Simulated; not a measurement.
System: Ni₂Ge, space group P6_3/mmc (No. 194).

Starting cell:
```
CELL_PARAMETERS angstrom
4.02754 0.00000 0.00000
-2.01377 3.48795 0.00000
0.00000 0.00000 5.10109
ATOMIC_POSITIONS crystal
Ni 0.66667 0.33333 0.25000
Ni 0.33333 0.66667 0.75000
Ni 0.00000 0.00000 0.00000
Ni 0.00000 0.00000 0.50000
Ge 0.66667 0.33333 0.75000
Ge 0.33333 0.66667 0.25000
```

Input of one of the runs behind the figure:
```
crystal:
  lattice:
    - [4.0275421065, 0.0, 0.0]
    - [-2.0137710532, 3.487953779, 0.0]
    - [0.0, 0.0, 5.1010903936]
  atoms:
    - { symbol: Ni, position: [0.6666666667, 0.3333333333, 0.25] }
    - { symbol: Ni, position: [0.3333333333, 0.6666666667, 0.75] }
    - { symbol: Ni, position: [0.0, 0.0, 0.0] }
    - { symbol: Ni, position: [0.0, 0.0, 0.5] }
    - { symbol: Ge, position: [0.6666666667, 0.3333333333, 0.75] }
    - { symbol: Ge, position: [0.3333333333, 0.6666666667, 0.25] }
basis:
  ecutwfc: 420
kpoints:
  mp_grid: { grid: [12, 12, 8] }
hamiltonian:
  xc: pbe
scf:
  occupations: { method: gaussian, width: 0.1 }
output:
  forces: true
  stress: true
  eigenvalues: true
```

Run as:
```bash
dft run input.yaml --threads 1 --pin off --max-ram 2560MiB --backend cpu --events-out ev --progress --plain --runs-dir out
```

How it was computed, with an electronic-structure code: energy, stress and cell of a relaxed crystal along a series of strains, atoms and what the cell freedom names relaxed within the symmetry; stress is positive in compression; plane waves with PAW datasets, Γ-centred k mesh; energies extrapolated to zero smearing. Level: PBE, no spin polarisation.

- wave cutoff: 420 eV
- k mesh: 12×12×8
- occupations: Gaussian
- smearing width: 0.1 eV
- strain kind: biaxial in the ab plane
- cell freedom: length and tilt of c free

The stress yy equals the stress xx.

Predict the energy change, volume change, c/a and stress xx against strain. The strain takes the values −3, −2, −1, 0, 1, 2, 3 %.

The energy rises on both sides of the starting structure, which is therefore the lowest of these points. The energy change is 27.68 meV/atom at strain −3 % and 24.10 meV/atom at 3 %; the lowest computed point is at strain 0 % (0.00 meV/atom), in a single well. The volume change rises from −3.40 % at strain −3 % to 4.13 % at 3 %. The c/a falls from 1.3406 at strain −3 % to 1.2070 at 3 %.

| strain (%) | energy change (meV/atom) | volume change (%) | c/a | stress xx (GPa) |
| --- | --- | --- | --- | --- |
| −3 | 27.68 | −3.40 | 1.3406 | 12.95 |
| −2 | 12.04 | −2.36 | 1.3139 | 8.33 |
| −1 | 2.94 | −1.23 | 1.2893 | 4.02 |
| 0 | 0.00 | 0.00 | 1.2666 | −0.01 |
| 1 | 2.84 | 1.31 | 1.2454 | −3.73 |
| 2 | 11.02 | 2.69 | 1.2256 | −7.13 |
| 3 | 24.10 | 4.13 | 1.2070 | −10.20 |

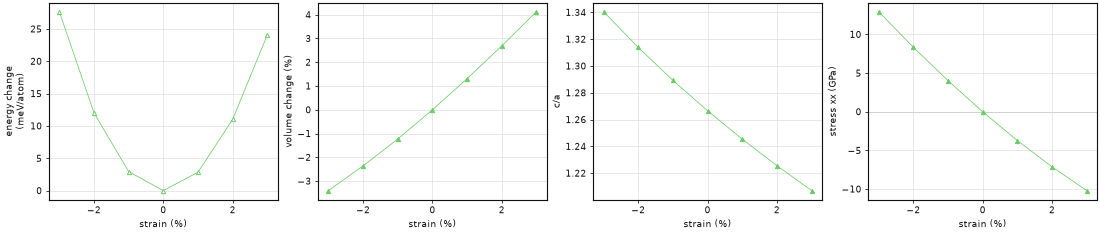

Caveats: no spin polarisation, a magnetic state may lie lower.

Wall times with 6 atoms in the input: PBE single point, 22 s on one thread of Intel Xeon Platinum 8259CL (Skylake/Cascade Lake); PBE cell relaxation (6 runs), 2.7 to 3.5 min each on one thread of Arm Neoverse N1. The times give a sense of scale, and aren't a controlled comparison. The hosts were shared, so the times are rough. The program was a development build.
